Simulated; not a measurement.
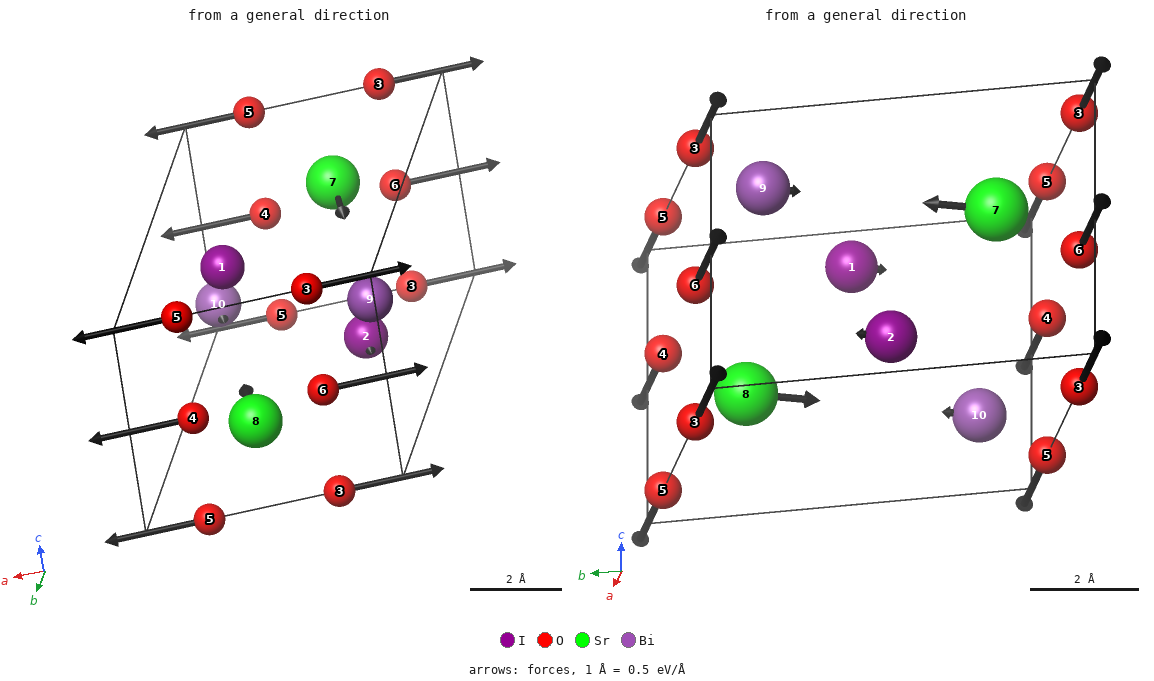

View from two general directions, drawn as a spheres-only model. Thin lines show the simulation cell, with boundary atoms drawn in all their periodic places. The arrows are the computed forces on the atoms.

System: SrBiIO2. The numbers come from DFT, PAW plane waves, PBE, using 420 eV cutoff, 5×5×5 k-mesh, Fermi-Dirac smearing of 0.1 eV, no spin polarisation.

Would an optimiser stop at this geometry?

No. The atoms still feel forces of up to about 1 eV/Å, far above a usual threshold of 0.01 to 0.03 eV/Å.

Which atom carries the strongest force?

All O atoms, about 1 eV/Å.

The model is a structure as deposited in the Crystallography Open Database, scaled to 97.9 % of the listed volume; its atoms and cell weren't optimised. It was run through an electronic-structure code as a DFT input.

The run behind this (10 atoms in its input) took 2 min on one thread (processor not recorded). The program was a development build.
